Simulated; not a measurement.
## Run report: SnSe, single-point calculation

- system: SnSe (I4mm, 4 atoms in the cell)
- method: DFT PBE+D3(BJ), scalar-relativistic, plane waves, PAW, no spin polarisation

The structure derives from an entry of the Crystallography Open Database. It belongs to a series of runs on one base structure; here: mode 4 (39.0 1/cm) frozen in, largest displacement +0.250 A. Figures and captions count atoms from 1; the log counts them from 0 in places.

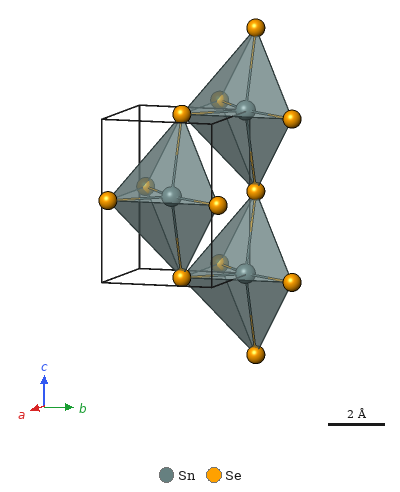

**Figure 1.** The input geometry (polyhedral view of the cell of the calculation, seen slightly off an axis; polyhedra are completed across the faces of the cell).

**Results in brief**

```json
{"quantity": "outcome", "value": "converged"}
{"quantity": "space group (tolerance 0.01 Å)", "value": "I4mm (107)"}
{"quantity": "electrons treated", "value": "60"}
{"quantity": "free energy", "value": "−22989.4744 eV"}
{"quantity": "Fermi energy", "value": "9.671 eV"}
{"quantity": "gap on the k-point mesh", "value": "0.83 eV"}
{"quantity": "pressure", "value": "3.08 GPa"}
{"quantity": "largest force (length of the vector)", "value": "1.108 eV/Å"}
{"quantity": "hardware", "value": "2 threads of AMD EPYC (Zen 3), 189 GiB of memory available, shared host"}
{"quantity": "wall time", "value": "27 s (CPU time 51 s)"}
{"quantity": "peak memory", "value": "0.53 GiB"}
```

**Input**
```yaml
crystal:
  lattice:
    - [0.0, -2.9887688397, -2.9887688397]
    - [0.0, 2.9887688397, -2.9887688397]
    - [5.9775376794, 0.0, 0.0]
  atoms:
    - { symbol: Sn, position: [0.5278226197, 0.4721773803, 0.5] }
    - { symbol: Sn, position: [0.0278226197, -0.0278226197, 0.0] }
    - { symbol: Se, position: [0.4581767588, 0.5418232412, 0.0] }
    - { symbol: Se, position: [-0.0418232412, 0.0418232412, 0.5] }
basis:
  ecutwfc: 420
kpoints:
  mp_grid: { grid: [8, 8, 6] }
hamiltonian:
  xc: pbe
  dispersion: d3bj
scf:
  occupations: { method: gaussian, width: 0.05 }
output:
  forces: true
  stress: true
  eigenvalues: true
  write_density: true
  write_potential: true
  elf: true
  volumetric_format: npy
```

Command:
```bash
dft run input.yaml --threads 2 --pin off --max-ram 5120MiB --backend cpu --events-out ev --progress --plain --runs-dir out
```

**The program's output**
```
Engine: dft, x86_64-unknown-linux-gnu
Pseudopotentials: kind: paw
Pseudopotential: Sn, paw, valence charge 14, recommended cutoff 420 eV (normal), Sn.paw
Pseudopotential: Se, paw, valence charge 16, recommended cutoff 420 eV (normal), Se.paw
Functional definition: PBE
  parameter kappa = 0.804
  parameter beta = 0.06672455060314922
  exchange = pbe_x(kappa = kappa, mu = beta*pi^2/3)
  correlation = pbe_c(beta = beta)
Crystal: 4 atoms, lattice volume = 106.792 Å³
Basis set: ecut = 420 eV, 2071 PW (Γ), exchange–correlation on 60×60×80 points (8 copies of the dense FFT grid, shifted against one another)
Bands: 36, of which v1, the nominal top of the filled ones, is band 30 counted from 1 (29 counted from 0)
Symmetry: 8 space group operations
Space group: I4mm (ITA 107), of the structure as read, at distance tolerance 4.7e-5 Å
k-points: 84 of 384 (time reversal used)
Non-local potential: Sn, projectors of the file, l = 0: 2, l = 1: 2, l = 2: 2, l = 3: 2
Non-local potential: Se, projectors of the file, l = 0: 2, l = 1: 2, l = 2: 3, l = 3: 1
PAW form: soft (Blöchl's): semilocal exchange-correlation on the pseudo side does not see the compensation charge
PAW one-centre angular grid: Sn, 590 points (default); XC on 64 Gauss nodes
PAW one-centre angular grid: Se, 590 points (default); XC on 64 Gauss nodes
Initial density: superposition of atomic densities (neutral atoms: chi_scale 0, normalization atom), corrected by the library's trained network
Initial wavefunctions: pseudopotential atomic-orbital guess
Functional: x = pbe(κ = 0.804, μ = 0.2195149727645171), c = pbe(β = 0.06672455060314922)
SCF iter   1: F=—  HF=-22989.475747 eV  |F-HF|=—  |Δ(HF+E_count)|=         —  Δρ=1.21e-3  dr2=2.25e-3  ethr=1.77e-3  ⟨swp⟩=7.2  Hψ=12578  notcnv=0
preconditioner: auto → Resta (q_TF=auto, 2.478 Å⁻¹)  ε∞=2.8  [insulator: Δε(μ)=0.830 eV  Ē_g=16.778 eV  σ=0.050 eV  W_gap=1.00  n_scr=28 (ndim 8)  ℏωp=22.7 eV  f_vac=0.012  D(μ)=0.00/eV (n_scr^D=0)  ε∞_Penn≈2.8]
SCF iter   2: F=—  HF=-22989.474269 eV  |F-HF|=—  |Δ(HF+E_count)|=   1.48e-3  Δρ=6.02e-4  dr2=2.94e-4  ethr=3.76e-6  ⟨swp⟩=2.1  Hψ=6119  notcnv=0
SCF iter   3: F=—  HF=-22989.474404 eV  |F-HF|=—  |Δ(HF+E_count)|=   1.36e-4  Δρ=2.56e-4  dr2=5.87e-5  ethr=4.91e-7  ⟨swp⟩=2.1  Hψ=4548  notcnv=0
SCF iter   4: F=—  HF=-22989.474441 eV  |F-HF|=—  |Δ(HF+E_count)|=   3.66e-5  Δρ=7.34e-5  dr2=6.45e-6  ethr=9.79e-8  ⟨swp⟩=2.1  Hψ=3859  notcnv=0
SCF iter   5: F=—  HF=-22989.474448 eV  |F-HF|=—  |Δ(HF+E_count)|=   6.72e-6  Δρ=2.03e-5  dr2=6.40e-7  ethr=1.07e-8  ⟨swp⟩=2.0  Hψ=5404  notcnv=0
SCF iter   6: F=-22989.474448 eV  HF=-22989.474447 eV  |F-HF|=1.28e-7  |Δ(HF+E_count)|=   7.68e-8  Δρ=9.34e-6  dr2=6.37e-8  ethr=1.67e-10  ⟨swp⟩=12.7  Hψ=27909  notcnv=0
SCF 1 converged in 6 iterations: F = -22989.474448 eV  dr2 = 6.37e-8
  Residual-converged pass: ⟨swp⟩=1.1  Hψ=3375  notcnv=0  max |occ|·‖R‖ = 7.1e-9 eV (tolerance 1.0e-8 eV)  dr2=6.37e-8  dr2_onsite=6.69e-9  max |Δocc| = 5.7e-44
  greatest PAW one-centre occupation: 1.000 electrons in one spin orbital (limit 2), on the Se atom at site 3 (counted from 0), in its partial waves of l = 2
```

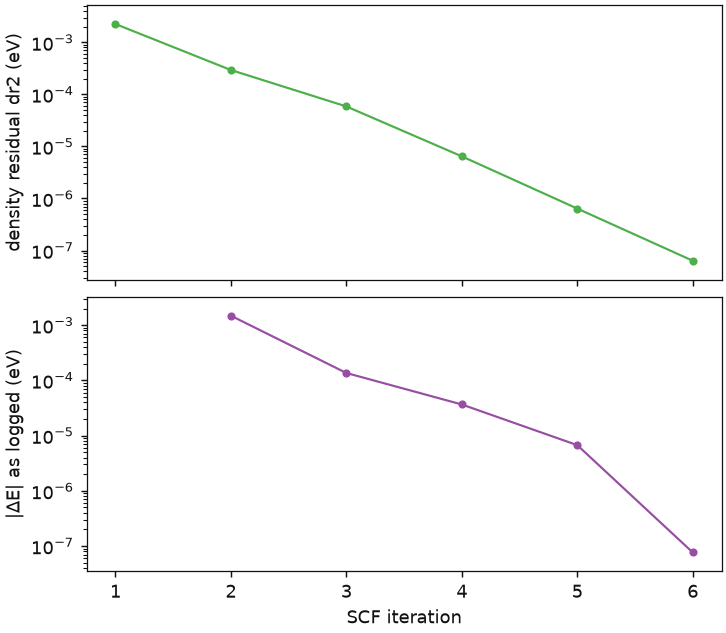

**Figure 2.** Convergence of the self-consistent field: density residual dr2 and size of the energy change against the SCF iteration. The residual falls at every step.

```
SCF converged after 6 iterations
Free energy (F): -22989.474448 eV
Harris-Foulkes:  -22989.474447 eV  (|F-HF|=1.28e-7)
Internal energy: -22989.474448 eV  (E = F + TS)
E sigma→0 (E₀):  -22989.474448 eV
Fermi energy:    9.671271 eV
--- Per-component energies (eV) ---
  E_band       = -938.802088
  E_kinetic    = 610.337857
  E_local      = -6670.406902  (includes V_loc(G=0)·N_el)
  E_nonlocal   = -1256.927133
  E_hartree    = 3515.780911
  E_xc         = -976.547821
  E_vxc        = -391.565529  (∫ρ·V_xc dr)
  E_paw        = -12088.568428  (= ΣΔE_a)
  E_vpaw       = -261.791380  (= ΣTr[D̂ρ^β])
  E_aug_tail   = -0.001197  (compensation charges beyond the density's cutoff)
  E_ewald      = -6121.695551
  E_disp       = -1.446183  (pairwise vdW)
  E_smearing   = -0.000000  (= −TS)
  E_closure    = 0.000000  (closes the sum)
  Σ components = -22989.474448   (vs F -22989.474448, Δ=0.00e0)
--- Forces (eV/Å), atoms counted from 1 ---
  atom   1  Sn     0.00000000     1.10824248     0.00000000
  atom   2  Sn     0.00000000     1.10824248     0.00000000
  atom   3  Se     0.00000000    -1.10825602     0.00000000
  atom   4  Se     0.00000000    -1.10825602     0.00000000
  max |Σ_I F_I| component: 2.71e-5 eV/Å
--- Stress (GPa, compression-positive) ---
        0.680529       0.000000       0.000000
        0.000000       7.918264       0.000000
        0.000000      -0.000000       0.636206
  P = ⅓ Tr σ = 3.0783 GPa (30.783 kbar)
--- Band table (eV; the first three rows and the last of 84) ---
  k-point 0: bands = ["-38.4445", "-38.4444", "-38.4346", "-38.4346", "-38.4345", "-38.4343", "-38.4200", "-38.4200", "-38.4188", "-38.4186", "-12.1839", "-12.1498", "-12.1497", "-12.1468", "-12.1387", "-12.1344", "-12.1309", "-12.1270", "-12.1268", "-12.1058", "-4.8369", "-3.6133", "3.2479", "3.7542", "4.5082", "5.7766", "5.8087", "6.7374", "7.2309", "7.2311", "11.3861", "12.8015", "12.8018", "14.1903", "15.3074", "15.4303"]
  k-point 1: bands = ["-38.4445", "-38.4444", "-38.4346", "-38.4346", "-38.4345", "-38.4343", "-38.4200", "-38.4200", "-38.4187", "-38.4186", "-12.1810", "-12.1508", "-12.1486", "-12.1470", "-12.1394", "-12.1340", "-12.1321", "-12.1273", "-12.1255", "-12.1072", "-4.7705", "-3.7151", "2.9476", "4.1491", "4.3534", "5.8886", "5.9732", "6.5786", "7.1161", "7.7772", "11.4594", "12.1968", "12.6398", "14.1997", "14.6777", "15.3473"]
  k-point 2: bands = ["-38.4445", "-38.4444", "-38.4346", "-38.4346", "-38.4344", "-38.4344", "-38.4200", "-38.4200", "-38.4187", "-38.4186", "-12.1734", "-12.1557", "-12.1458", "-12.1452", "-12.1411", "-12.1358", "-12.1324", "-12.1286", "-12.1215", "-12.1111", "-4.5799", "-3.9755", "2.8348", "3.5316", "5.1492", "6.1159", "6.2180", "6.6942", "6.8196", "8.5651", "11.1286", "11.6678", "12.3181", "13.2041", "14.1983", "14.9125"]
  k-point 83: bands = ["-38.4445", "-38.4445", "-38.4344", "-38.4344", "-38.4344", "-38.4344", "-38.4199", "-38.4199", "-38.4187", "-38.4187", "-12.1773", "-12.1773", "-12.1453", "-12.1453", "-12.1442", "-12.1442", "-12.1201", "-12.1201", "-12.1057", "-12.1057", "-3.5249", "-3.5249", "2.1195", "2.1195", "4.5252", "4.5252", "4.6884", "4.6884", "8.6861", "8.6861", "10.9712", "10.9712", "14.1909", "14.1909", "14.3377", "14.3377"]
```

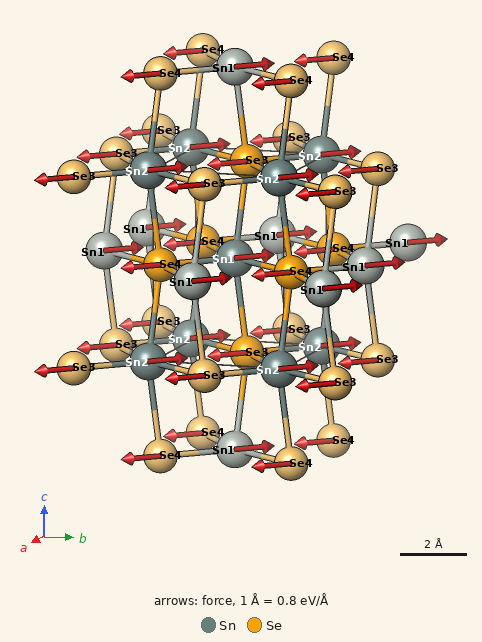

**Figure 3.** Forces on the atoms as red arrows (ball-and-stick view of the cell of the calculation, seen slightly off an axis; neighbours outside the cell are drawn fainter; atoms are numbered from 1 in the order of the input). The largest act on Se3, Se4 (1.11 eV/Å); Sn1, Sn2 (1.11 eV/Å). The geometry is not a stationary point of this energy.

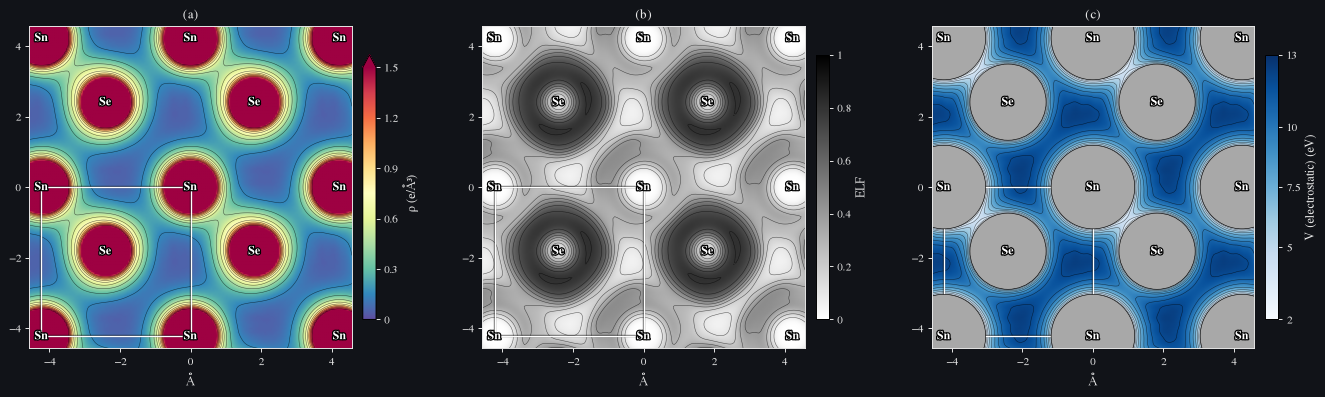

**Figure 4.** (a) valence electron density; (b) electron localisation function; (c) electrostatic potential (local pseudopotential plus Hartree) felt by an electron on the (001) plane of the calculation cell. Grey discs, where drawn, cover atomic cores. Sn–Se (2.57 Å): the density is about 0.47 e/Å³ at the midpoint; the ELF is about 0.55 at the midpoint. Away from the nuclei the density in this plane falls to 0.05 e/Å³ at its lowest. Outside the cores the potential energy rises away from the atoms and is highest about 1.9 Å from the nearest atoms; outside the discs it spans about 10 eV, and its zero is arbitrary. The plotted fields are those of the smooth pseudo-waves, so they aren't physical inside the PAW spheres.

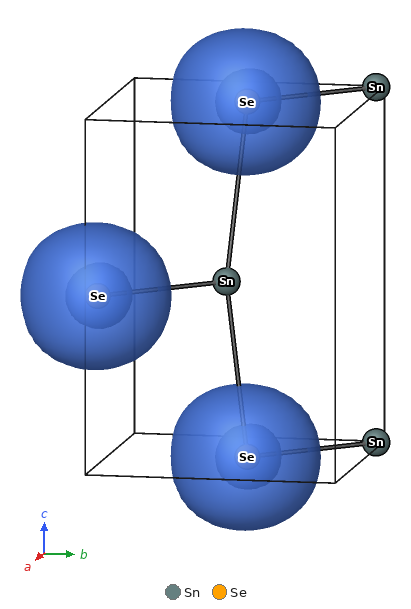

**Figure 5.** Isosurface of the electron localisation function at 0.65 (blue), seen slightly off an axis. Only the valence region is drawn (cores and ρ < 0.01 e/Å³ removed). Sticks mark near contacts. The outline is the calculation cell. Profiles from the grid: Sn–Se (2.57 Å): the ELF is about 0.55 at the midpoint.

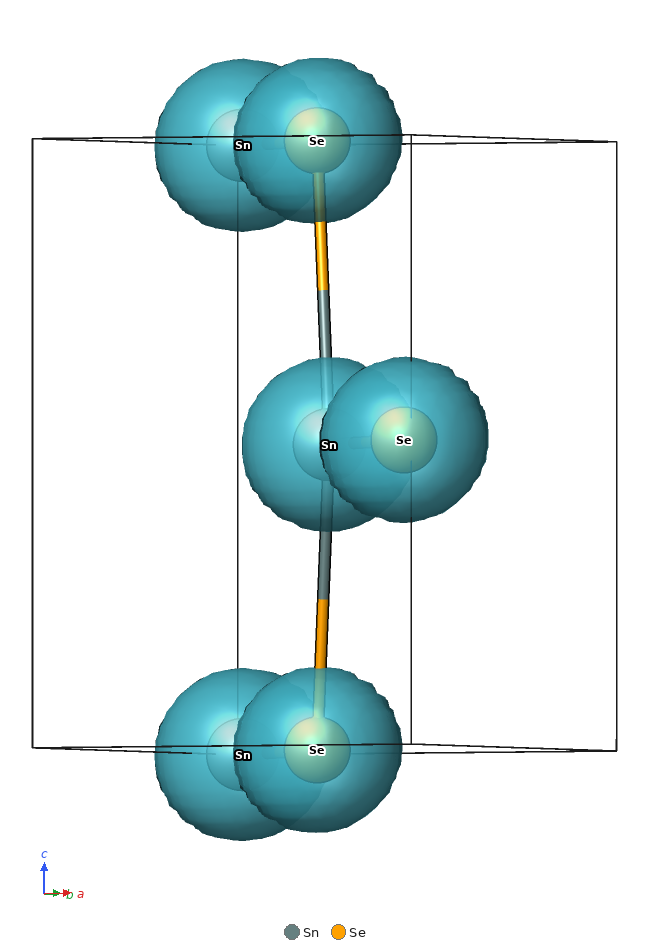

**Figure 6.** Isosurface of the valence charge density (pseudo) at 1 e/Å³ (cyan), seen at an oblique angle. Sticks mark near contacts. The outline is the calculation cell. At this value the density breaks into separate islands; it holds about 70 % of the electrons treated as valence (semicore included). It is pinched off along the Sn–Se (2.57 Å) contacts. On the grid the lowest density along these lines, outside the cores, is 0.46 e/Å³ (Sn–Se, 2.57 Å).
